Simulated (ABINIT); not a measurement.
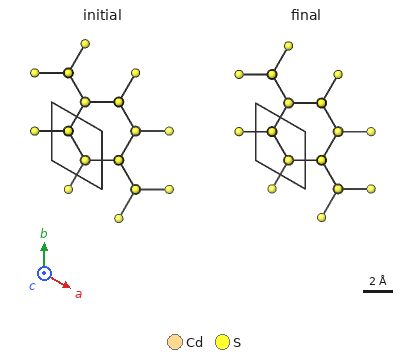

The structure of crystalline CdS (set up in P6_3mc) before (left) and after (right) a relaxation, at one scale.

Style: ball-and-stick. Shown: the cell of the calculation, repeated 2 × 2 × 1 with one cell outlined, along the c axis.

The run lets cell and atoms move.

Theory: Kohn-Sham DFT of a periodic cell, LDA, PseudoDojo NC SR LDA v0.4.1 standard (ABINIT).

The input:
```
# Pseudopotentials
pp_dirpath "./"
pseudos "Cd.upf, S.upf"

# Structure
acell 7.8423634172 7.8423634172 12.7310849016
rprim
     1.0000000000     0.0000000000     0.0000000000
    -0.5000000000     0.8660254038     0.0000000000
     0.0000000000     0.0000000000     1.0000000000
ntypat 2
znucl 48 16
natom 4
typat 1 1 2 2
chkprim 0
chksymtnons 0
tolsym 1.0e-6
xred
            2/3            1/3            1/2
            1/3            2/3            0.0
            2/3            1/3            7/8
            1/3            2/3            3/8

# Plane-wave basis
ecut 47.0
ecutsm 0.5

# k points
kptopt 1
ngkpt 5 5 3
nshiftk 1
shiftk 0.0 0.0 0.0

# Exchange and correlation
ixc 7

# Bands and occupations
nband 32
occopt 3
tsmear 0.05 eV

# SCF cycle
nstep 80
tolvrs 1.0e-12

# Output
iomode 3
prteig 0
prtebands 0
prtwf 0
prtden 0

# Relaxation
ionmov 22
optcell 2
ntime 50
tolmxf 2.0e-5
dilatmx 1.08
```

Launched with:
```bash
abinit run.abi > log 2>&1
```

Question: Describe what moved and what it gained.

Answer: The run was cut off at its time limit before it had confirmed the relaxation, so the last structure need not be the relaxed one. After 5 geometry steps the energy has fallen by 12.6 meV per atom. The largest force component goes from 0.058 to 0.025 eV/Å. The pressure goes from −3.04 to 0.04 GPa. The largest moves relative to the cell, 0.006 Å, are those of Cd and S atoms. By element the largest moves are S 0.006 Å, Cd 0.006 Å. Cell: a = b 4.150 → 4.076 Å (−1.8 %), c 6.737 → 6.635 Å (−1.5 %). Volume −5.0 %. Among the contacts that change: Cd–S 2.540 → 2.491 Å, Cd–S 2.526 → 2.501 Å. The space group stays P6_3mc (No. 186). Cost: 25 min on 1 thread of AMD EPYC 7R43 64-Core Processor (Zen 3) (shared host), peak memory 0.18 GiB.
